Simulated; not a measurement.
Start from this file.

```
Ga P
1.0
     3.88456    0.00000    0.00000
    -1.94228    3.36413    0.00000
     0.00000    0.00000   19.30514
Ga P
6 6
Direct
  0.66667 0.33333 0.76892
  0.66667 0.33333 0.89775
  0.33333 0.66667 0.10225
  0.33333 0.66667 0.23108
  0.00000 0.00000 0.43558
  0.00000 0.00000 0.56442
  0.33333 0.66667 0.72417
  0.00000 0.00000 0.94249
  0.00000 0.00000 0.05751
  0.66667 0.33333 0.27583
  0.66667 0.33333 0.39084
  0.33333 0.66667 0.60916
```

What would you see if this were drawn?

Answer. It has the composition GaP. It is rhombohedral (trigonal R), space group R-3m (No. 166). Content of the cell: 6 Ga, 6 P (Z = 6). Ga is linked to three P and one Ga in a tetrahedral arrangement (2.40 Å to P, 2.49 Å to Ga). Each P atom is coordinated by three Ga and one P in a distorted tetrahedral arrangement (2.40 Å to Ga, 2.22 Å to P). The bonds build a three-dimensional framework.

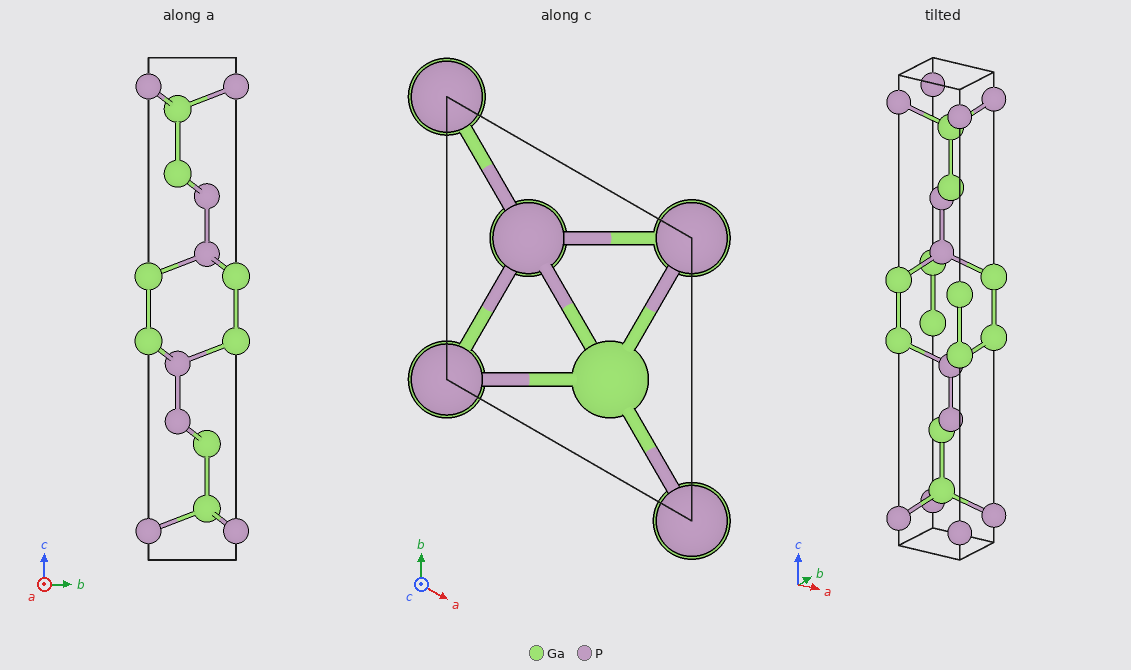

The crystal in a ball-and-stick representation, seen along the a axis, along the c axis and slightly off an axis. The box is the conventional unit cell; atoms on or close to its faces, edges and corners are drawn wherever they repeat.

It goes back to a structure listed in the Materials Project. Earlier steps of the study may have refined or changed the cell and positions. It was run through an electronic-structure code as a DFT input.

The PBE single point behind this (4 atoms in its input) needed 14 s of wall time on one thread of AMD EPYC 7R13 (Zen 3), with a peak memory of 0.6 GiB. Launch command: `dft run input.yaml --threads 1 --pin off --max-ram 2560MiB --backend cpu --events-out ev --progress --plain --runs-dir out`. The host was shared, so the time is rough. The program was a development build.
